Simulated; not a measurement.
Single-point calculation, with input and output: HfO₂ (part 2 of 2)

Continued. System: HfO₂ (24 atoms in the cell). Method: DFT PBEsol, scalar-relativistic, plane waves, PAW, no spin polarisation; cutoff 420 eV, 2×2×2 k-mesh, Gaussian smearing of 0.01 eV. The structure derives from a Materials Project entry. It belongs to a series of runs on one base structure; here: the perfect crystal in a cell of 24 atoms.

The program's output, continued:
```
  k-point 1: bands = ["-47.9140", "-47.9140", "-47.9069", "-47.9069", "-47.9000", "-47.9000", "-47.8928", "-47.8928", "-17.1086", "-17.1086", "-16.9366", "-16.9366", "-16.8234", "-16.8234", "-16.8209", "-16.8209", "-16.8209", "-16.8209", "-16.7858", "-16.7858", "-16.6882", "-16.6882", "-16.6572", "-16.6572", "-16.6176", "-16.6176", "-16.6176", "-16.6176", "-16.6088", "-16.6088", "-16.4749", "-16.4749", "-4.7373", "-4.7373", "-4.5571", "-4.5571", "-4.0560", "-4.0560", "-3.9666", "-3.9666",
      "-3.6504", "-3.6504", "-3.6480", "-3.6480", "-3.6480", "-3.6480", "-3.3548", "-3.3548", "2.1951", "2.1951", "2.2152", "2.2152", "2.2152", "2.2152", "2.2226", "2.2226", "2.2299", "2.2299", "2.2326", "2.2326", "2.2361", "2.2361", "2.2404", "2.2404", "2.2448", "2.2448", "2.2448", "2.2448", "2.2455", "2.2455", "2.2468", "2.2468", "2.2507", "2.2507", "2.2507", "2.2507", "2.2524", "2.2524", "2.2524", "2.2524",
      "2.2563", "2.2563", "2.2596", "2.2596", "2.2626", "2.2626", "2.2646", "2.2646", "2.2731", "2.2731", "2.2892", "2.2892", "2.2952", "2.2952", "2.2953", "2.2953", "2.3013", "2.3013", "2.3375", "2.3375", "2.3375", "2.3375", "2.3586", "2.3586", "7.0674", "7.0674", "7.7641", "7.7641", "8.0032", "8.0032", "8.2603", "8.2603", "8.3391", "8.3391", "8.6385", "8.6385", "8.7514", "8.7514", "8.8605", "8.8605",
      "8.8605", "8.8605", "9.2990", "9.2990", "9.4295", "9.4295", "10.0492", "10.0492", "10.1276", "10.1276", "10.3737", "10.3737", "10.5926", "10.5926", "11.0457", "11.0457", "11.0457", "11.0457", "11.3099", "11.3099", "11.3216", "11.3216", "11.3216", "11.3216", "11.3225", "11.3225", "11.6411", "11.6411", "11.9054", "11.9054", "11.9114", "11.9114", "16.5308", "16.5308", "17.2350", "17.2350", "17.2973", "17.2973", "17.4610", "17.4610",
      "17.8219", "17.8219", "17.9648", "17.9648", "17.9648", "17.9648", "17.9921", "17.9921", "18.1762", "18.1762", "18.7967", "18.7967", "18.9938", "18.9938", "19.4498", "19.4498", "19.9099", "19.9099", "20.7796", "20.7796", "21.6331", "21.6331", "21.6949"]
  k-point 2: bands = ["-47.9132", "-47.9132", "-47.9086", "-47.9086", "-47.8969", "-47.8969", "-47.8950", "-47.8950", "-17.0567", "-17.0567", "-17.0252", "-17.0252", "-16.8990", "-16.8990", "-16.7961", "-16.7961", "-16.7445", "-16.7445", "-16.7392", "-16.7392", "-16.6764", "-16.6764", "-16.6535", "-16.6535", "-16.6270", "-16.6270", "-16.6135", "-16.6135", "-16.5803", "-16.5803", "-16.5505", "-16.5505", "-4.7278", "-4.7278", "-4.3446", "-4.3446", "-4.1482", "-4.1482", "-3.9266", "-3.9266",
      "-3.8502", "-3.8502", "-3.8244", "-3.8244", "-3.4274", "-3.4274", "-3.4035", "-3.4035", "2.2017", "2.2017", "2.2196", "2.2196", "2.2254", "2.2254", "2.2322", "2.2322", "2.2333", "2.2333", "2.2346", "2.2346", "2.2379", "2.2379", "2.2397", "2.2397", "2.2410", "2.2410", "2.2429", "2.2429", "2.2452", "2.2452", "2.2465", "2.2465", "2.2493", "2.2493", "2.2498", "2.2498", "2.2525", "2.2525", "2.2554", "2.2554",
      "2.2577", "2.2577", "2.2617", "2.2617", "2.2617", "2.2617", "2.2687", "2.2687", "2.2714", "2.2714", "2.2780", "2.2780", "2.2865", "2.2865", "2.2889", "2.2889", "2.2964", "2.2964", "2.3021", "2.3021", "2.3357", "2.3357", "2.3585", "2.3585", "7.2778", "7.2778", "7.9862", "7.9862", "8.3734", "8.3734", "8.4271", "8.4271", "8.4913", "8.4913", "8.5062", "8.5062", "8.7182", "8.7182", "8.7552", "8.7552",
      "8.9107", "8.9107", "9.1453", "9.1453", "9.9037", "9.9037", "10.0298", "10.0298", "10.1010", "10.1010", "10.2696", "10.2696", "10.5048", "10.5048", "10.6411", "10.6411", "10.7140", "10.7140", "10.7646", "10.7646", "11.2445", "11.2445", "11.2817", "11.2817", "11.4014", "11.4014", "11.5905", "11.5905", "11.6871", "11.6871", "11.8709", "11.8709", "16.7819", "16.7819", "16.8580", "16.8580", "17.3479", "17.3479", "17.5712", "17.5712",
      "17.9123", "17.9123", "17.9399", "17.9399", "18.3375", "18.3375", "18.3723", "18.3723", "18.3922", "18.3922", "18.6956", "18.6956", "19.1733", "19.1733", "19.4253", "19.4253", "19.6268", "19.6268", "20.8186", "20.8186", "21.8361", "21.8361", "22.2254"]
  k-point 3: bands = ["-47.9140", "-47.9140", "-47.9034", "-47.9034", "-47.9034", "-47.9034", "-47.8928", "-47.8928", "-17.1428", "-17.1428", "-16.8631", "-16.8631", "-16.8631", "-16.8631", "-16.8170", "-16.8170", "-16.7338", "-16.7338", "-16.7338", "-16.7338", "-16.7315", "-16.7315", "-16.6592", "-16.6592", "-16.6503", "-16.6503", "-16.6503", "-16.6503", "-16.6432", "-16.6432", "-16.4751", "-16.4751", "-4.4550", "-4.4550", "-4.4266", "-4.4266", "-4.1603", "-4.1603", "-4.1603", "-4.1603",
      "-3.7613", "-3.7613", "-3.7613", "-3.7613", "-3.7075", "-3.7075", "-3.2552", "-3.2552", "2.2195", "2.2195", "2.2272", "2.2272", "2.2312", "2.2312", "2.2330", "2.2330", "2.2330", "2.2330", "2.2382", "2.2382", "2.2382", "2.2382", "2.2388", "2.2388", "2.2393", "2.2393", "2.2438", "2.2438", "2.2438", "2.2438", "2.2465", "2.2465", "2.2482", "2.2482", "2.2518", "2.2518", "2.2518", "2.2518", "2.2532", "2.2532",
      "2.2589", "2.2589", "2.2603", "2.2603", "2.2603", "2.2603", "2.2682", "2.2682", "2.2729", "2.2729", "2.2732", "2.2732", "2.2732", "2.2732", "2.2891", "2.2891", "2.2906", "2.2906", "2.3029", "2.3029", "2.3029", "2.3029", "2.3538", "2.3538", "7.6436", "7.6436", "8.1292", "8.1292", "8.5159", "8.5159", "8.5159", "8.5159", "8.7395", "8.7395", "8.7395", "8.7395", "8.7644", "8.7644", "8.9344", "8.9344",
      "9.1273", "9.1273", "9.1273", "9.1273", "9.5162", "9.5162", "9.6637", "9.6637", "10.0073", "10.0073", "10.1168", "10.1168", "10.1168", "10.1168", "10.5757", "10.5757", "10.6671", "10.6671", "10.7500", "10.7500", "10.7500", "10.7500", "10.9883", "10.9883", "11.5146", "11.5146", "11.6932", "11.6932", "11.6932", "11.6932", "11.7380", "11.7380", "16.4973", "16.4973", "16.9559", "16.9559", "17.4256", "17.4256", "17.4256", "17.4256",
      "18.0725", "18.0725", "18.0725", "18.0725", "18.5553", "18.5553", "18.6773", "18.6773", "18.8268", "18.8268", "19.0550", "19.0550", "19.0550", "19.0550", "19.2622", "19.2622", "20.5967", "20.5967", "20.5967", "20.5967", "20.7526", "20.7526", "21.6833"]
```

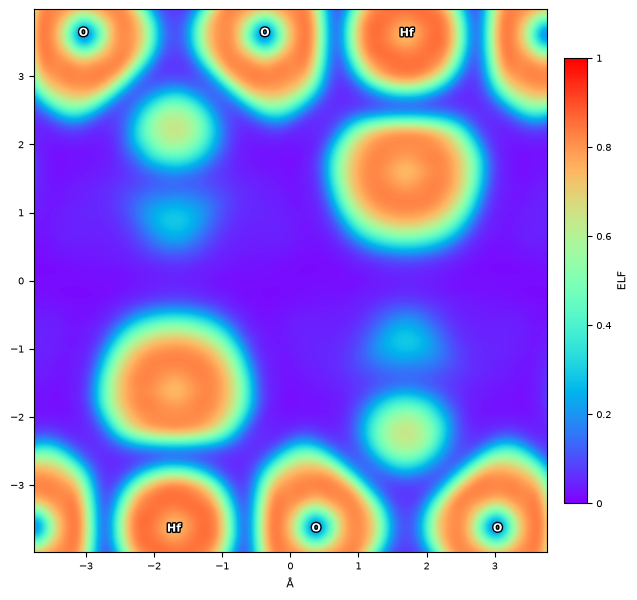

Fig. 1: ELF on the (100) plane of the calculation cell. The section cuts through Hf and O sites. Hf–O (2.08 Å): the ELF peaks at about 0.85 in the valence shell of O, 0.6 Å from its nucleus, and drops to about 0.15 between the two atoms. The strong features right at Hf lie inside the PAW spheres (semicore, d or f shells) and say nothing about bonding. In a PAW calculation such maps are meaningful between the atoms, not at the nuclei.

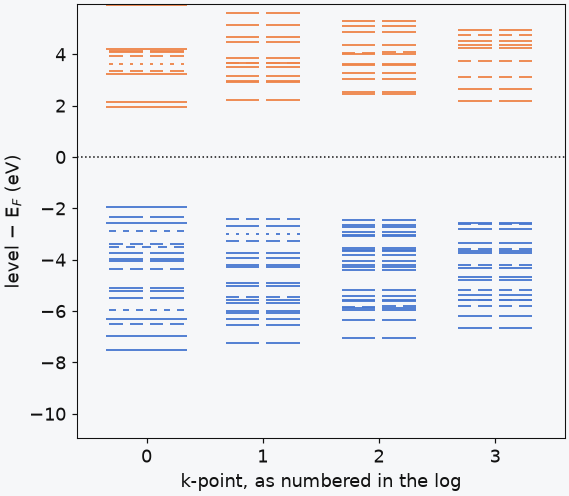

Fig. 2: Kohn–Sham levels near the Fermi level (dotted) at the few k-points that the log prints; levels within 0.02 eV of each other stand side by side. Among these points the highest filled and lowest empty levels are 3.89 eV apart, which is the gap on the mesh.

This output came from the following input.

Input file:
```yaml
crystal:
  lattice:
    - [-4.8301247984, -4.8301247984, 0.0]
    - [-4.8301247984, 4.8301247984, 0.0]
    - [4.8301247984, 0.0, -6.4194328571]
  atoms:
    - { symbol: Hf, position: [0.25, 0.25, 0.5] }
    - { symbol: Hf, position: [1.0, 0.0, 0.0] }
    - { symbol: Hf, position: [0.75, 0.75, 0.5] }
    - { symbol: Hf, position: [0.5, 0.5, 0.0] }
    - { symbol: Hf, position: [0.125, 0.625, 0.25] }
    - { symbol: Hf, position: [0.875, 0.375, 0.75] }
    - { symbol: Hf, position: [0.625, 0.125, 0.25] }
    - { symbol: Hf, position: [0.375, 0.875, 0.75] }
    - { symbol: O, position: [0.125, 0.9300300968, 0.25] }
    - { symbol: O, position: [0.875, 0.6800300968, 0.75] }
    - { symbol: O, position: [0.625, 0.4300300968, 0.25] }
    - { symbol: O, position: [0.375, 0.1800300968, 0.75] }
    - { symbol: O, position: [0.4449699032, 0.75, 0.5] }
    - { symbol: O, position: [0.1949699032, 0.5, 0.0] }
    - { symbol: O, position: [0.9449699032, 0.25, 0.5] }
    - { symbol: O, position: [0.6949699032, 0.0, 0.0] }
    - { symbol: O, position: [0.0550300968, 0.75, 0.5] }
    - { symbol: O, position: [0.8050300968, 0.5, 0.0] }
    - { symbol: O, position: [0.5550300968, 0.25, 0.5] }
    - { symbol: O, position: [0.3050300968, 0.0, 0.0] }
    - { symbol: O, position: [0.125, 0.3199699032, 0.25] }
    - { symbol: O, position: [0.875, 0.0699699032, 0.75] }
    - { symbol: O, position: [0.625, 0.8199699032, 0.25] }
    - { symbol: O, position: [0.375, 0.5699699032, 0.75] }
basis:
  ecutwfc: 420
  xc_grid: 2
kpoints:
  mp_grid: { grid: [2, 2, 2], shift: [0.0, 0.0, 0.0] }
hamiltonian:
  xc: pbesol
scf:
  occupations: { method: gaussian, width: 0.01 }
output:
  forces: true
  stress: true
  eigenvalues: true
  write_density: true
  write_potential: true
  elf: true
  volumetric_format: npy
```

Run as:
```bash
dft run input.yaml --threads 4 --pin off --max-ram 10240MiB --backend cpu --events-out ev --progress --plain --runs-dir out
```

Results in brief:

| quantity | value |
| --- | --- |
| outcome | converged |
| space group (tolerance 0.01 Å) | P4₂/mnm (136) |
| electrons treated | 304 |
| free energy | −133800.8308 eV |
| Fermi energy | 14.324 eV |
| gap on the k-point mesh | 3.89 eV |
| pressure | 0.09 GPa |
| largest force (length of the vector) | 0.002 eV/Å |
| hardware | 4 threads of Intel Xeon (Granite Rapids), 192 GiB of memory available, shared host |
| wall time | 3.2 s (CPU time 10 s) |
| peak memory | 1.2 GiB |

Remarks:

Spin–orbit coupling is left out, which matters for Hf.
